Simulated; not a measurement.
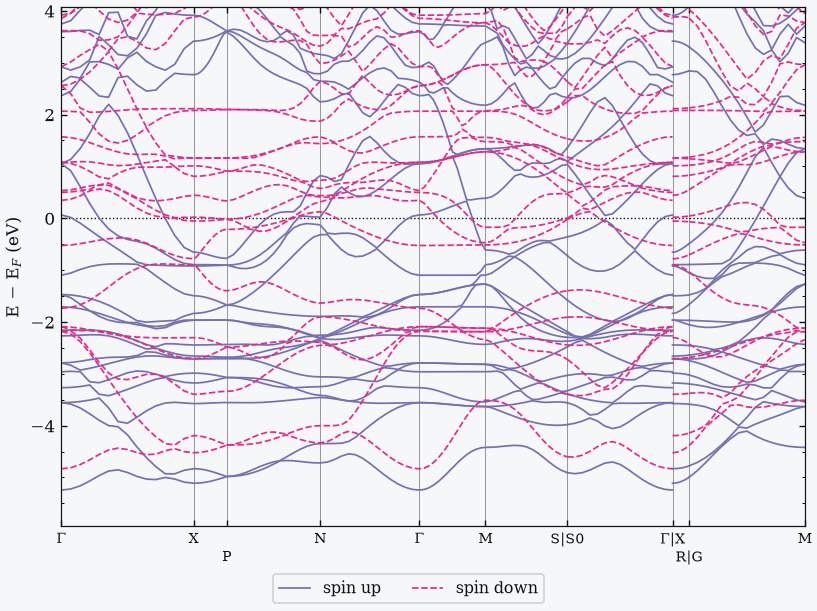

Band structure. Energies are counted from the Fermi level.

> Which of these calculations gave it?
A. TiO₂, space group P4_2/mnm, 6 atoms in the cell; r2SCAN
B. BaMn₂Sb₂, space group I4/mmm (No. 139), 5 atoms in the cell; PBEsol
C. SiO₂, space group I4/mmm (No. 139), 12 atoms in the cell; LDA

B. A metal: 3 spin-up and 3 spin-down bands cross the Fermi level along this path. At M the nearest levels lie 0.17 eV below and 0.38 eV above the Fermi level. A body-centred tetragonal lattice: the path Γ–X–P–N–Γ–M–S|S0–Γ|X–R|G–M runs through the special points of its Brillouin zone.

Level of theory: DFT PBEsol, scalar-relativistic, plane waves, PAW, spin-polarised, 12×12×12 k mesh, 420 eV cutoff.

A lower state was found for this cell.

Cost: 3 timed runs behind this (inputs of 5 to 12 atoms) needed 45 s to 3.5 min of wall time each, on 2 threads of various Arm Neoverse and Intel Xeon processors. The hosts were shared, and the program was a development build.
